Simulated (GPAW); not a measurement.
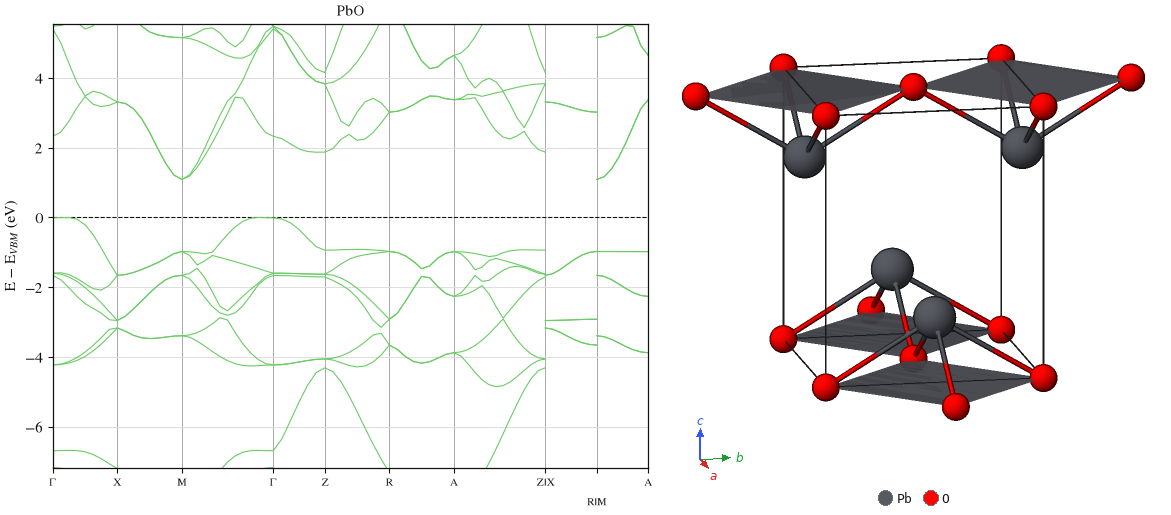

Band structure, beside the structure. Energies are counted from the top of the valence band.

Input of the run:

run.py:
```python
from ase.dft.bandgap import bandgap
from ase.io import read, write
from ase.units import GPa
from gpaw import GPAW, PW, setup_paths

setup_paths.insert(0, '.')

atoms = read('POSCAR')

calc = GPAW(mode=PW(800),
            xc='LDA',
            kpts={'size': (4, 4, 4), 'gamma': True},
            occupations={'name': 'fermi-dirac', 'width': 0.05},
            nbands=33,
            convergence={'density': 1e-05, 'energy': 1e-05},
            maxiter=150,
            txt='gpaw.txt')
atoms.calc = calc
energy = atoms.get_potential_energy()
forces = atoms.get_forces()
stress = atoms.get_stress()
calc.write('gs.gpw')
write('result.traj', atoms)
print(f'Energy: {energy:.6f} eV')
print('Forces (eV/A):')
print(forces.round(4))
print('Stress (GPa):', (stress / GPa).round(3))
print('Fermi level:', round(calc.get_fermi_level(), 4), 'eV')
print(f'Gap: {bandgap(calc)[0]:.4f} eV, direct: {bandgap(calc, direct=True)[0]:.4f} eV')

path = atoms.cell.bandpath('GXMGZRAZ,XR,MA', npoints=80, eps=1e-4)
bs_calc = calc.fixed_density(kpts=path, symmetry='off', nbands=50,
                             convergence={'bands': 'CBM+6.0', 'eigenstates': 1e-6}, txt='bands.txt')
bs = bs_calc.band_structure()
bs.write('bs.json')
print(f'Gap on the path: {bandgap(bs_calc)[0]:.4f} eV')
```

POSCAR:
```
PbO
1.0
    3.9900000000      0.0000000000      0.0000000000
    0.0000000000      3.9900000000      0.0000000000
    0.0000000000      0.0000000000      5.0100000000
Pb O
2 2
Direct
    0.5000000000      0.0000000000      0.7600000000
    0.0000000000      0.5000000000      0.2400000000
    0.5000000000      0.5000000000      0.0000000000
    0.0000000000      0.0000000000      0.0000000000
```

System: PbO, space group P4/nmm, 4 atoms in the cell.

GPAW; LDA, PAW data sets generated in the run's folder for this functional, no spin polarisation, no spin-orbit coupling, 4×4×4 k mesh, 800 eV cutoff, Fermi-Dirac smearing of 0.05 eV.

**Is there a gap? Give its size, its kind and where the band edges lie.**

The material is gapped. The gap along this path is 1.09 eV and indirect, from the valence-band top between M and Γ to the conduction-band bottom at M; the smallest direct gap is 2.07 eV, at M. At Γ the top valence band lies only 0.01 eV lower.

**What are the direct gaps at M, X and A?**

The direct gaps are 2.07 eV at M, 4.97 eV at X and 4.35 eV at A.

**How much do the top valence band and the lowest conduction band disperse along the path?**

The top valence band spans 1.7 eV and the lowest conduction band 2.4 eV.

The k mesh is coarse. Spin-orbit coupling is left out, which matters for Pb. The cell is at −4 GPa in this functional.

The LDA band structure behind this (4 atoms in its input) took 3.4 min on one thread of Intel Xeon Platinum 8488C (Sapphire Rapids). The host was shared, so the time is rough.
